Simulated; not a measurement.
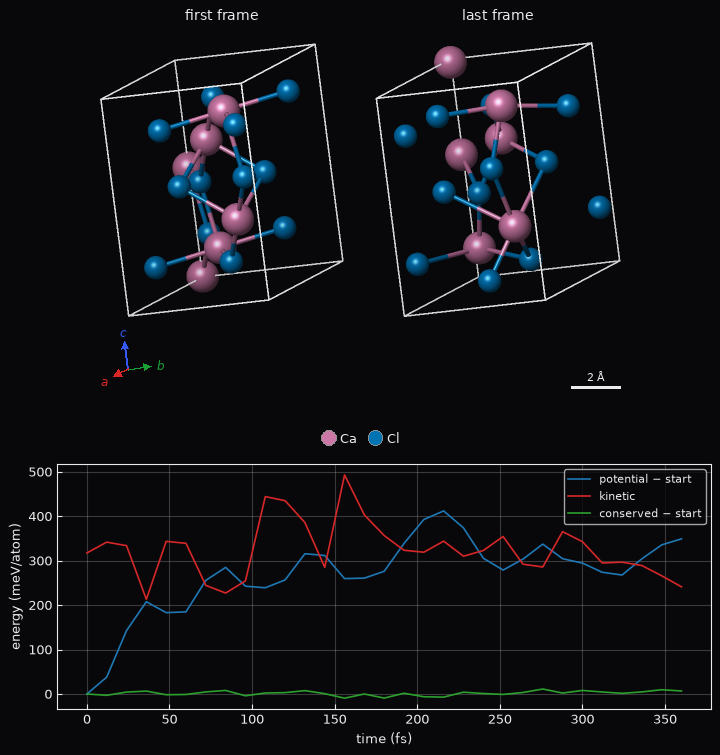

A Born-Oppenheimer molecular dynamics run of an 18-atom cell of CaCl$_{2}$ (set up in Pnnm), 360 fs long. Style: ball-and-stick. Shown: the simulation cell, slightly off an axis. Bonds to atoms that aren't drawn are left out.

The calculation used DFT PBE, scalar-relativistic, plane waves, PAW. Set-up: plane-wave cutoff 420 eV; k-point mesh 2 × 2 × 1; Fermi-Dirac smearing 0.224 eV; volume 1.1 times that of the reference cell; Langevin thermostat and barostat (NPT); set temperature 2600 K; time step 12 fs; friction 0.05 per fs; target pressure 2 GPa.

Input
```yaml
crystal:
  lattice:
    - [6.4414279204, 0.0, -4.3355764849]
    - [0.0, 6.6375611424, -4.3355764849]
    - [6.4414279204, 6.6375611424, 4.3355764849]
  atoms:
    - { symbol: Ca, position: [0.0, 0.0, 0.0] }
    - { symbol: Ca, position: [0.6666666667, 0.6666666667, 0.3333333333] }
    - { symbol: Ca, position: [0.3333333333, 0.3333333333, 0.6666666667] }
    - { symbol: Ca, position: [0.0, 0.0, 0.5] }
    - { symbol: Ca, position: [0.6666666667, 0.6666666667, 0.8333333333] }
    - { symbol: Ca, position: [0.3333333333, 0.3333333333, 0.1666666667] }
    - { symbol: Cl, position: [0.075, 0.125, 0.2] }
    - { symbol: Cl, position: [0.7416666667, 0.7916666667, 0.5333333333] }
    - { symbol: Cl, position: [0.4083333333, 0.4583333333, 0.8666666667] }
    - { symbol: Cl, position: [0.2583333333, 0.2083333333, 0.4666666667] }
    - { symbol: Cl, position: [0.925, 0.875, 0.8] }
    - { symbol: Cl, position: [0.5916666667, 0.5416666667, 0.1333333333] }
    - { symbol: Cl, position: [0.2916666667, 0.6916666667, 0.4833333333] }
    - { symbol: Cl, position: [0.9583333333, 0.3583333333, 0.8166666667] }
    - { symbol: Cl, position: [0.625, 0.025, 0.15] }
    - { symbol: Cl, position: [0.7083333333, 0.3083333333, 0.5166666667] }
    - { symbol: Cl, position: [0.375, 0.975, 0.85] }
    - { symbol: Cl, position: [0.0416666667, 0.6416666667, 0.1833333333] }
basis:
  ecutwfc: 420
kpoints:
  mp_grid: { grid: [2, 2, 1], shift: [0.5, 0.5, 0.0] }
hamiltonian:
  xc: pbe
scf:
  occupations: { method: fermi_dirac, width: 0.2241 }
  lower_state_search: "off"
  convergence: { dr2_threshold: 1.0e-07 }
output:
  forces: true
  stress: true
md:
  timestep: 12.0
  n_steps: 30
  ensemble: npt_langevin
  temperature: 2600.0
  initial_velocities: maxwell_boltzmann
  seed: 40224
  friction: 0.05
  pressure: 2.0
```

Launched with:
```bash
dft run input.yaml --threads 4 --pin off --max-ram 5120MiB --backend cpu --events-out ev --progress --plain --runs-dir out
```

> Check the integration.

The conserved quantity moves between −9.4 and 11 meV per atom from its start, in jumps that begin near 0 fs. That is too much for reliable dynamics. The time step of 12 fs is long for the fastest vibrations here (lightest element chlorine). Over the second half the temperature averages 2419 K (spread ±261 K). The potential energy in the second half lies on average 322 meV per atom above the first frame. The mean pressure there is 1.7 GPa. The volume ends +1.6 % from the start.

Time and hardware: the PBE dynamics run behind this (18 atoms in its input) took 68 s of wall time on 4 threads of Intel Xeon 6975P-C (Granite Rapids). The host was shared, so the time is rough. The program was a development build.
